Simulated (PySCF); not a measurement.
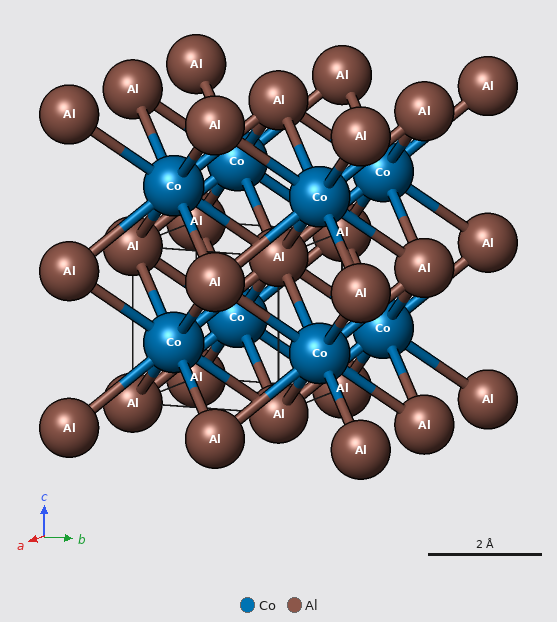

**Figure 1.** The input geometry (ball-and-stick view of the cell of the calculation, repeated 2 × 2 × 2, seen slightly off an axis). An atom can appear more than once, as a periodic image.

# Charges calculation, with input and output: AlCo

AlCo (Pm-3m, 2 atoms in the cell), computed with Kohn-Sham DFT of a periodic cell in Gaussian orbitals, PBE, DZVP-MOLOPT-SR/GTH-PBE, no spin polarisation (PySCF 2.14.0).

The structure derives from a Materials Project entry. It belongs to a series of runs on one base structure; here: spin order = nm.

### The input
```python
import json
import numpy as np
from pyscf.pbc import gto, scf, dft, df
from pyscf.pbc.tools import pyscf_ase
import spglib
from ase import Atoms
from ase.io import read

conv = read('AlCo.cif')
a, x, z = spglib.find_primitive((conv.cell[:], conv.get_scaled_positions(), conv.numbers), symprec=1e-4)
atoms = Atoms(z, cell=a, scaled_positions=x, pbc=True)
cell = pyscf_ase.cell_from_ase(atoms)
cell.basis = {'Al': 'DZVP-MOLOPT-SR-GTH-q3', 'Co': 'DZVP-MOLOPT-SR-GTH-q17'}
cell.pseudo = {'Al': 'GTH-PBE-q3', 'Co': 'GTH-PBE-q17'}
cell.ke_cutoff = 250  # hartree
cell.exp_to_discard = 0.02
cell.precision = 1e-08
cell.space_group_symmetry = True
cell.symmorphic = False
cell.max_memory = 5880  # MB
cell.verbose = 4
cell.build()

res = {}
kpts = cell.make_kpts([2, 2, 2], space_group_symmetry=True, time_reversal_symmetry=True)
cell.space_group_symmetry = False  # the mesh holds the operations; no search on the supercells of the integral code
mf = dft.KRKS(cell, kpts, xc='pbe')
mf = mf.multigrid_numint()
mf = mf.smearing(sigma=0.00183747, method='fermi')  # hartree
mf.conv_tol = 1e-07
mf.max_cycle = 60
mf.damp = 0.85
mf.diis_start_cycle = 12

atoms.calc = pyscf_ase.PySCF(method=mf)
print('ASE energy = %.8f eV' % atoms.get_potential_energy())
mf = atoms.calc.method_scan
res.update(converged=bool(mf.converged), e_tot=mf.e_tot, nelec=cell.nelectron, nao=cell.nao, mesh=list(map(int, cell.mesh)), a=cell.lattice_vectors().tolist(), coords=cell.atom_coords().tolist(),
           mo_energy=[np.real(x).tolist() for x in mf.mo_energy], mo_occ=[np.real(x).tolist() for x in mf.mo_occ])
res.update(e_free=mf.e_free, e_zero=mf.e_zero)
res.update(kpts=kpts.kpts_scaled_ibz.tolist(), weights=kpts.weights_ibz.tolist())
res['parts'] = {k: float(np.real(v)) for k, v in mf.scf_summary.items() if np.isscalar(v)}
json.dump(res, open('results.json', 'w'))
if not mf.converged:
    raise SystemExit('SCF not converged')

print('levels (eV)')
for i, kp in enumerate(res['kpts'][:40]):
    print('k %7.4f %7.4f %7.4f  ' % tuple(kp), ' '.join('%.3f' % (x * 27.211386) for x in res['mo_energy'][i][:15]))

mf = mf.to_khf()  # unfold to the whole mesh
kpts = mf.kpts
# Mulliken populations
dm, s = np.asarray(mf.make_rdm1()), np.asarray(mf.get_ovlp())
sites = cell.aoslice_by_atom()[:, 2:]
tot = np.einsum('kij,kji->i', dm, s).real / len(kpts)
res['mulliken'] = [cell.atom_charge(i) - tot[a0:a1].sum() for i, (a0, a1) in enumerate(sites)]
print('Mulliken charges', np.round(res['mulliken'], 5))
res['meta_lowdin'] = mf.mulliken_meta()[1].tolist()
res['done'] = True
json.dump(res, open('results.json', 'w'))
```

### File AlCo.cif
```
data_AlCo
_cell_length_a 2.81940321
_cell_length_b 2.81940321
_cell_length_c 2.81940321
_cell_angle_alpha 90.00000000
_cell_angle_beta 90.00000000
_cell_angle_gamma 90.00000000
_space_group_name_H-M_alt 'Pm-3m'
_space_group_name_Hall '-P 4 2 3'
_space_group_IT_number 221
loop_
_space_group_symop_operation_xyz
'x,y,z'
'-x,-y,-z'
'-y,x,z'
'y,-x,-z'
'-x,-y,z'
'x,y,-z'
'y,-x,z'
'-y,x,-z'
'x,-y,-z'
'-x,y,z'
'-y,-x,-z'
'y,x,z'
'-x,y,-z'
'x,-y,z'
'y,x,-z'
'-y,-x,z'
'z,x,y'
'-z,-x,-y'
'z,-y,x'
'-z,y,-x'
'z,-x,-y'
'-z,x,y'
'z,y,-x'
'-z,-y,x'
'-z,x,-y'
'z,-x,y'
'-z,-y,-x'
'z,y,x'
'-z,-x,y'
'z,x,-y'
'-z,y,x'
'z,-y,-x'
'y,z,x'
'-y,-z,-x'
'x,z,-y'
'-x,-z,y'
'-y,z,-x'
'y,-z,x'
'-x,z,y'
'x,-z,-y'
'-y,-z,x'
'y,z,-x'
'-x,-z,-y'
'x,z,y'
'y,-z,-x'
'-y,z,x'
'x,-z,y'
'-x,z,-y'
loop_
_atom_site_label
_atom_site_type_symbol
_atom_site_symmetry_multiplicity
_atom_site_Wyckoff_symbol
_atom_site_fract_x
_atom_site_fract_y
_atom_site_fract_z
_atom_site_occupancy
Co1 Co 1 b 0.5000000000 0.5000000000 0.5000000000 1
Al1 Al 1 a 0.0000000000 0.0000000000 0.0000000000 1
```

Machine: 4 threads of Intel Xeon (Sapphire Rapids), 64 GiB of memory available, shared host.

Launch command:
```bash
OMP_NUM_THREADS=4 python -u run.py > log
```

### What the program printed
```
Discarded 0 diffused primitive functions, 0 contracted functions

PySCF version 2.14.0

[INPUT] verbose = 4
[INPUT] num. atoms = 2
[INPUT] num. electrons = 20
[INPUT] charge = 0
[INPUT] spin (= nelec alpha-beta = 2S) = 0
[INPUT] symmetry False subgroup None
[INPUT] Mole.unit = angstrom
[INPUT] Symbol           X                Y                Z      unit          X                Y                Z       unit  Magmom
[INPUT]  1 Co     1.409701605000   1.409701605000   1.409701605000 AA    2.663949950810   2.663949950810   2.663949950810 Bohr   0.0
[INPUT]  2 Al     0.000000000000   0.000000000000   0.000000000000 AA    0.000000000000   0.000000000000   0.000000000000 Bohr   0.0

nuclear repulsion = -87.0241685233421
number of shells = 7
number of NR pGTOs = 132
number of NR cGTOs = 39
basis = {'Al': 'DZVP-MOLOPT-SR-GTH-q3', 'Co': 'DZVP-MOLOPT-SR-GTH-q17'}
ecp = {}
lattice vectors  a1 [5.327899902, 0.000000000, 0.000000000]
                 a2 [0.000000000, 5.327899902, 0.000000000]
                 a3 [0.000000000, 0.000000000, 5.327899902]
dimension = 3
low_dim_ft_type = None
Cell volume = 151.241
exp_to_discard = 0.02
rcut = 27.229878652853927 (nimgs = [6 6 6])
precision = 1e-08
pseudo = {'Al': 'GTH-PBE-q3', 'Co': 'GTH-PBE-q17'}
ke_cutoff = 250
    = [39 39 39] mesh (59319 PWs)
[Cell] Point group symbol:  m-3m
time reversal: False
k-points in IBZ                         weights
  0:  0.000000,  0.000000,  0.000000    1/8
  1:  0.500000,  0.000000,  0.000000    3/8
  2:  0.500000,  0.500000,  0.000000    3/8
  3:  0.500000,  0.500000,  0.500000    1/8
Create scanner for <class 'pyscf.pbc.scf.smearing.SmearingKsymAdaptedKRKS'>
Set new lattice vectors
[[2.81940321 0.         0.        ]
 [0.         2.81940321 0.        ]
 [0.         0.         2.81940321]]
New geometry
   1 Co     1.409701605000   1.409701605000   1.409701605000 AA    2.663949950810   2.663949950810   2.663949950810 Bohr
   2 Al     0.000000000000   0.000000000000   0.000000000000 AA    0.000000000000   0.000000000000   0.000000000000 Bohr
Discarded 0 diffused primitive functions, 0 contracted functions
time reversal: False
k-points in IBZ                         weights
  0:  0.000000,  0.000000,  0.000000    1/8
  1:  0.000000,  0.000000,  0.500000    1/8
  2:  0.000000,  0.500000,  0.000000    1/8
  3:  0.000000,  0.500000,  0.500000    1/8
  4:  0.500000,  0.000000,  0.000000    1/8
  5:  0.500000,  0.000000,  0.500000    1/8
  6:  0.500000,  0.500000,  0.000000    1/8
  7:  0.500000,  0.500000,  0.500000    1/8
time reversal: False
k-points in IBZ                         weights
  0:  0.000000,  0.000000,  0.000000    1/8
  1:  0.000000,  0.000000,  0.500000    1/8
  2:  0.000000,  0.500000,  0.000000    1/8
  3:  0.000000,  0.500000,  0.500000    1/8
  4:  0.500000,  0.000000,  0.000000    1/8
  5:  0.500000,  0.000000,  0.500000    1/8
  6:  0.500000,  0.500000,  0.000000    1/8
  7:  0.500000,  0.500000,  0.500000    1/8

******** <class 'pyscf.scf.hf.SmearingKsymAdaptedKRKS_Scanner'> ********
method = SmearingKsymAdaptedKRKS_Scanner
initial guess = minao
damping factor = 0.85
level_shift factor = 0
DIIS = <class 'pyscf.scf.diis.CDIIS'>
diis_start_cycle = 12
diis_space = 8
diis_damp = 0
SCF conv_tol = 1e-07
SCF conv_tol_grad = None
SCF max_cycles = 60
direct_scf = True
direct_scf_tol = 1e-13

******** PBC SCF flags ********
N kpts (BZ) = 8
N kpts (IBZ) = 8
Exchange divergence treatment (exxdiv) = ewald
    madelung (= occupied orbital energy shift) = 0.26626790404021566
    Total energy shift due to Ewald probe charge = -1/2 * Nelec*madelung = -2.6626790404
DF object = <pyscf.pbc.df.fft.FFTDF object>
XC functionals = pbe
small_rho_cutoff = 0
Uniform grid, mesh = [39 39 39]
Set gradient conv threshold to 0.000316228
nelec by numeric integration = 20.001877629190574
init E= -147.242792624844
    sigma = 0.00183747  Optimized mu = 0.830617032871  entropy = 0.713085650974
nelec by numeric integration = 19.999999998233182
    Total E(T) = -137.94293908008  Free energy = -137.944249353571  E0 = -137.943594216826
cycle= 1 E= -137.94293908008  delta_E=  9.3  |g|= 15.8  |ddm|= 53.3
    sigma = 0.00183747  Optimized mu = 0.610173537525  entropy = 0.825611507772
nelec by numeric integration = 20.00000000031229
    Total E(T) = -147.446809722585  Free energy = -147.448326758962  E0 = -147.447568240773
cycle= 2 E= -147.446809722585  delta_E= -9.5  |g|= 1.56  |ddm|= 51.2
    sigma = 0.00183747  Optimized mu = 0.562237727518  entropy = 0.820683315899
nelec by numeric integration = 20.00000000032169
    Total E(T) = -147.538783492943  Free energy = -147.540291473916  E0 = -147.53953748343
cycle= 3 E= -147.538783492943  delta_E= -0.092  |g|= 0.438  |ddm|= 1.55
    sigma = 0.00183747  Optimized mu = 0.549395226897  entropy = 0.821370611129
nelec by numeric integration = 20.00000000032548
    Total E(T) = -147.545642750153  Free energy = -147.54715199401  E0 = -147.546397372082
cycle= 4 E= -147.545642750153  delta_E= -0.00686  |g|= 0.169  |ddm|= 0.345
    sigma = 0.00183747  Optimized mu = 0.54599205254  entropy = 0.821739679322
nelec by numeric integration = 20.000000000329482
    Total E(T) = -147.546356287032  Free energy = -147.547866209041  E0 = -147.547111248036
cycle= 5 E= -147.546356287032  delta_E= -0.000714  |g|= 0.112  |ddm|= 0.115
    sigma = 0.00183747  Optimized mu = 0.545021165928  entropy = 0.821952642336
nelec by numeric integration = 20.000000000333113
    Total E(T) = -147.546571103468  Free energy = -147.54808141679  E0 = -147.547326260129
cycle= 6 E= -147.546571103468  delta_E= -0.000215  |g|= 0.0887  |ddm|= 0.0896
    sigma = 0.00183747  Optimized mu = 0.544665717038  entropy = 0.822103261758
nelec by numeric integration = 20.00000000033617
    Total E(T) = -147.54669506673  Free energy = -147.548205656811  E0 = -147.547450361771
cycle= 7 E= -147.54669506673  delta_E= -0.000124  |g|= 0.0721  |ddm|= 0.0766
    sigma = 0.00183747  Optimized mu = 0.54446439849  entropy = 0.822220668339
nelec by numeric integration = 20.000000000338684
    Total E(T) = -147.546775038147  Free energy = -147.548285843958  E0 = -147.547530441052
cycle= 8 E= -147.546775038147  delta_E= -8e-05  |g|= 0.0587  |ddm|= 0.063
    sigma = 0.00183747  Optimized mu = 0.544303637805  entropy = 0.822315243262
nelec by numeric integration = 20.000000000340695
    Total E(T) = -147.546827236625  Free energy = -147.548338216215  E0 = -147.54758272642
cycle= 9 E= -147.546827236625  delta_E= -5.22e-05  |g|= 0.0478  |ddm|= 0.051
    sigma = 0.00183747  Optimized mu = 0.544157453327  entropy = 0.82239215261
nelec by numeric integration = 20.000000000342336
    Total E(T) = -147.546861341075  Free energy = -147.548372461983  E0 = -147.547616901529
cycle= 10 E= -147.546861341075  delta_E= -3.41e-05  |g|= 0.0389  |ddm|= 0.041
    sigma = 0.00183747  Optimized mu = 0.544021090183  entropy = 0.822454840197
nelec by numeric integration = 20.000000000343658
    Total E(T) = -147.546883622963  Free energy = -147.548394859059  E0 = -147.547639241011
cycle= 11 E= -147.546883622963  delta_E= -2.23e-05  |g|= 0.0317  |ddm|= 0.0329
    sigma = 0.00183747  Optimized mu = 0.543173570771  entropy = 0.822798707823
nelec by numeric integration = 20.000000000350802
    Total E(T) = -147.546922116366  Free energy = -147.548433984308  E0 = -147.547678050337
cycle= 12 E= -147.546922116366  delta_E= -3.85e-05  |g|= 0.00767  |ddm|= 0.176
    sigma = 0.00183747  Optimized mu = 0.542769607118  entropy = 0.822713255715
nelec by numeric integration = 20.000000000348813
    Total E(T) = -147.546925295671  Free energy = -147.548437006597  E0 = -147.547681151134
cycle= 13 E= -147.546925295671  delta_E= -3.18e-06  |g|= 0.00217  |ddm|= 0.0595
    sigma = 0.00183747  Optimized mu = 0.542923754559  entropy = 0.822730168447
nelec by numeric integration = 20.000000000349292
    Total E(T) = -147.546925479926  Free energy = -147.548437221928  E0 = -147.547681350927
cycle= 14 E= -147.546925479926  delta_E= -1.84e-07  |g|= 0.00116  |ddm|= 0.0146
    sigma = 0.00183747  Optimized mu = 0.542872995758  entropy = 0.82273168311
nelec by numeric integration = 20.000000000349267
    Total E(T) = -147.546925534549  Free energy = -147.548437279334  E0 = -147.547681406942
cycle= 15 E= -147.546925534549  delta_E= -5.46e-08  |g|= 1.13e-05  |ddm|= 0.0016
    sigma = 0.00183747  Optimized mu = 0.542870607895  entropy = 0.822731788562
```

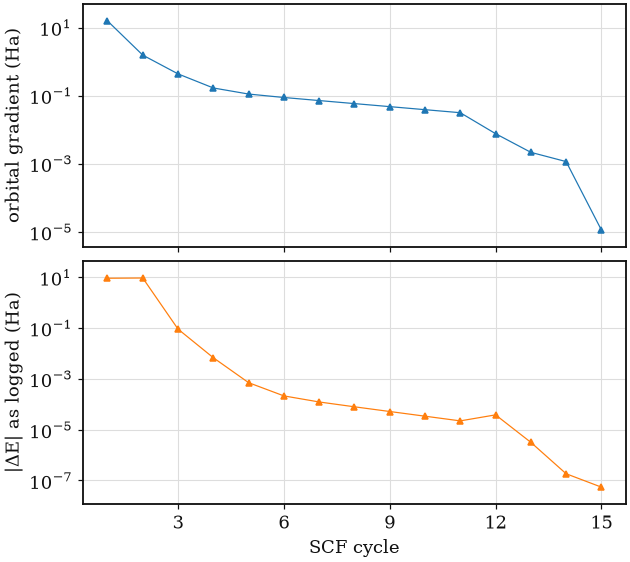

**Figure 2.** Convergence of the self-consistent field: orbital gradient and size of the energy change against the SCF cycle. The residual falls at every step.

```
nelec by numeric integration = 20.00000000034926
    Total E(T) = -147.546925534273  Free energy = -147.548437279253  E0 = -147.547681406763
Extra cycle  E= -147.546925534273  delta_E= 2.76e-10  |g|= 4.52e-05  |ddm|= 7.18e-05
converged SCF energy = -147.546925534273
ASE energy = -4014.95634678 eV
levels (eV)
k  0.0000  0.0000  0.0000   -83.492 -42.917 -42.917 -42.917 3.756 11.870 11.870 14.108 14.108 14.108 21.323 21.323 21.323 24.156 24.156
k  0.0000  0.0000  0.5000   -83.501 -42.966 -42.913 -42.913 8.200 8.225 12.522 13.209 13.209 14.233 15.191 23.821 26.080 26.080 27.325
k  0.0000  0.5000  0.0000   -83.501 -42.966 -42.913 -42.913 8.200 8.225 12.522 13.209 13.209 14.233 15.191 23.821 26.080 26.080 27.325
k  0.0000  0.5000  0.5000   -83.500 -42.961 -42.961 -42.909 9.646 11.837 12.337 12.337 13.407 13.407 14.736 17.567 18.723 28.349 31.780
k  0.5000  0.0000  0.0000   -83.501 -42.966 -42.913 -42.913 8.200 8.225 12.522 13.209 13.209 14.233 15.191 23.821 26.080 26.080 27.325
k  0.5000  0.0000  0.5000   -83.500 -42.961 -42.961 -42.909 9.646 11.837 12.337 12.337 13.407 13.407 14.736 17.567 18.723 28.349 31.780
k  0.5000  0.5000  0.0000   -83.500 -42.961 -42.961 -42.909 9.646 11.837 12.337 12.337 13.407 13.407 14.736 17.567 18.723 28.349 31.780
k  0.5000  0.5000  0.5000   -83.519 -42.956 -42.956 -42.956 10.923 10.923 10.923 14.774 14.774 17.530 17.530 17.530 19.494 20.660 20.660
Mulliken charges [-0.81664  0.81664]
 ** Mulliken pop on meta-lowdin orthogonal AOs **
 ** Mulliken pop  **
pop of  0 Co 3s           1.99717
pop of  0 Co 4s           0.54123
pop of  0 Co 5s           0.00173
pop of  0 Co 3px          1.99994
pop of  0 Co 3py          1.99994
pop of  0 Co 3pz          1.99994
pop of  0 Co 4px          0.00923
pop of  0 Co 4py          0.00923
pop of  0 Co 4pz          0.00923
pop of  0 Co 3dxy         1.79938
pop of  0 Co 3dyz         1.79938
pop of  0 Co 3dz^2        1.31290
pop of  0 Co 3dxz         1.79938
pop of  0 Co 3dx2-y2      1.31290
pop of  0 Co 4dxy         0.00139
pop of  0 Co 4dyz         0.00139
pop of  0 Co 4dz^2        0.00484
pop of  0 Co 4dxz         0.00139
pop of  0 Co 4dx2-y2      0.00484
pop of  0 Co 4f-3         0.00081
pop of  0 Co 4f-2         0.00000
pop of  0 Co 4f-1         0.00056
pop of  0 Co 4f+0         0.00117
pop of  0 Co 4f+1         0.00056
pop of  0 Co 4f+2         0.00020
pop of  0 Co 4f+3         0.00081
pop of  1 Al 3s           1.11554
pop of  1 Al 4s           0.00104
pop of  1 Al 3px          0.73956
pop of  1 Al 3py          0.73956
pop of  1 Al 3pz          0.73956
pop of  1 Al 4px          0.00324
pop of  1 Al 4py          0.00324
pop of  1 Al 4pz          0.00324
pop of  1 Al 3dxy         0.00647
pop of  1 Al 3dyz         0.00647
pop of  1 Al 3dz^2        0.01302
pop of  1 Al 3dxz         0.00647
pop of  1 Al 3dx2-y2      0.01302
 ** Mulliken atomic charges  **
charge of    0Co =      0.39045
charge of    1Al =     -0.39045
```

### Summary

```json
{"quantity": "outcome", "value": "converged"}
{"quantity": "space group (tolerance 0.01 Å)", "value": "Pm-3m (221)"}
{"quantity": "electrons treated", "value": "20"}
{"quantity": "free energy", "value": "−4014.9975 eV"}
{"quantity": "total energy", "value": "−4014.9564 eV"}
{"quantity": "Fermi energy", "value": "14.772 eV"}
{"quantity": "gap on the k-point mesh", "value": "none (metallic)"}
{"quantity": "wall time", "value": "20 s (CPU time 72 s)"}
{"quantity": "peak memory", "value": "0.48 GiB"}
```

### Remarks

Points of doubt noted for this run: coarse mesh. The run has no spin polarisation, so a magnetic state may lie lower. The k-point mesh may be coarse for a cell of this size, so the results may not be converged.
